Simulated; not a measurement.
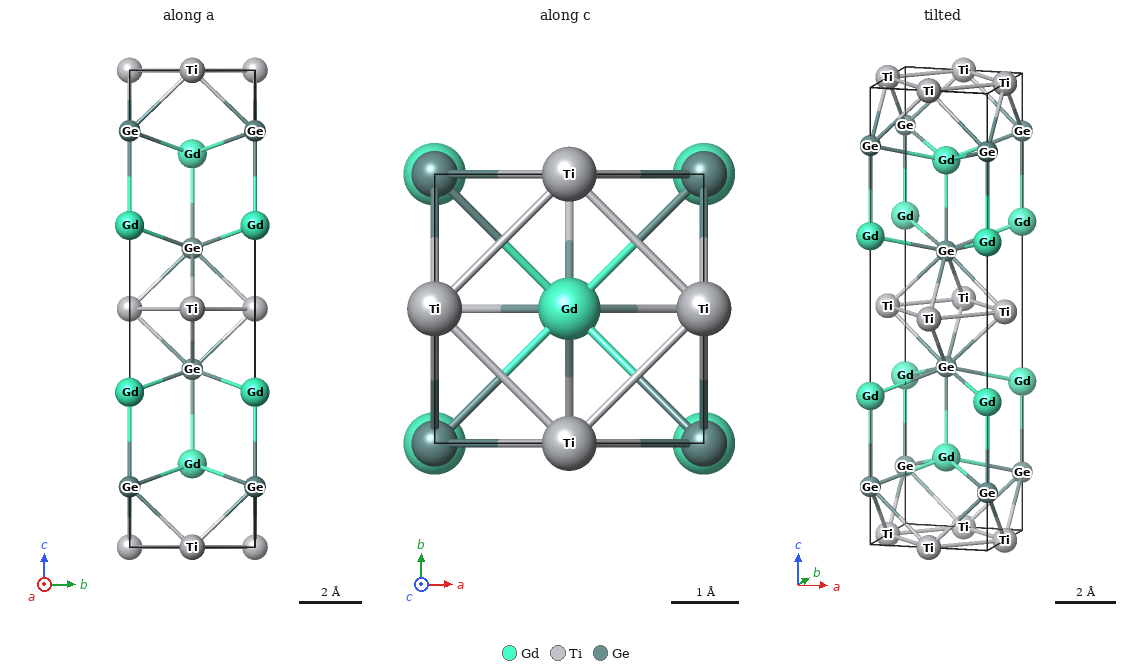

Ball-and-stick representation of a periodic structure, projected along the a axis, along the c axis and slightly off an axis. The conventional unit cell is outlined; an atom on or near a face, edge or corner is repeated at each equivalent position.

Bond cut-offs: Gd–Ge up to 3.75 Å, Ge–Ti up to 3.57 Å, Ti–Ti up to 2.94 Å (cut-off distances).

**Work out the formula from the picture.**

GdTiGe. The cell holds 4 Gd, 4 Ti, 4 Ge, counting shared atoms by their share.

**Which Bravais lattice does it have?**

Body-centred tetragonal.

**State the space group and its number.**

I4/mmm (No. 139), with Gd on 4e, Ti on 4c and Ge on 4e.

**How many neighbours does Ge have, and of what kind?**

Each Ge has five Gd and four Ti (about 3.0 to 3.1 Å to Gd, 2.8 Å to Ti).

**How do the bonded atoms link up through the crystal?**

The bonds build a three-dimensional framework.

Provenance: a structure as deposited in the Crystallography Open Database. Earlier steps of the study may have refined or changed the cell and positions. It went into a calculation with the program.

At this level of theory the cell isn't at rest (force components up to 0.8 eV/Å), so its distances can differ from those at equilibrium, the more so the softer the solid.

Run time: a run of the PBE+U single point behind this (6 atoms in its input) took 17 s (wall time) on 4 threads of Arm Neoverse V1, with a peak memory of 0.93 GiB. Command: `dft run input.yaml --threads 4 --pin off --max-ram 8192MiB --backend cpu --events-out ev --progress --plain --runs-dir out`. The host was shared, so the time is rough. The program was a development build.
